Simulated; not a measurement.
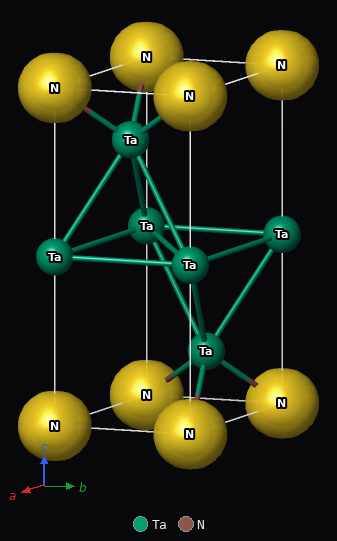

Ta$_{3}$N. Isosurface of the ELF at 0.75 (yellow), seen at an oblique angle. Only the valence region is drawn (cores and ρ < 0.01 e/Å³ removed). Sticks mark near contacts.

Space group P-3m1; a cell that goes back to a database of computed crystals (as listed there, or changed since), not necessarily the ambient phase.

All numbers below come from Kohn-Sham DFT of a periodic cell, BLYP, built-in PAW.

In a PAW calculation such maps are meaningful between the atoms, not at the nuclei.

> Describe the localisation domains.

The surface consists of one region wrapped around N (its valence shell), counted in one cell of 4 atoms. Any copies at cell faces, edges or corners count once. Profiles from the grid: Ta–N (2.22 Å): the ELF peaks at about 0.80 in the valence shell of N, 0.7 Å from its nucleus, and is about 0.20 at the midpoint: no shared electron pair shows on this line. Ta–Ta (3.03 Å): the ELF is about 0.25 at the midpoint; no shared electron pair shows on this line.

> Metal or insulator at this level of theory?

It has no gap at the Fermi level in this calculation; for some compounds with open d or f shells that is a failure of the functional, or of the magnetic order tried, and not a property.

Timing: the BLYP cell relaxation behind this (4 atoms in its input) took 14 s on 2 threads of Arm Neoverse V1, with a peak memory of 0.35 GiB. The command was `dft run input.yaml --threads 2 --pin off --max-ram 5632MiB --backend cpu --events-out ev --progress --plain --runs-dir out`. The host was shared with other jobs. The program was a development build.
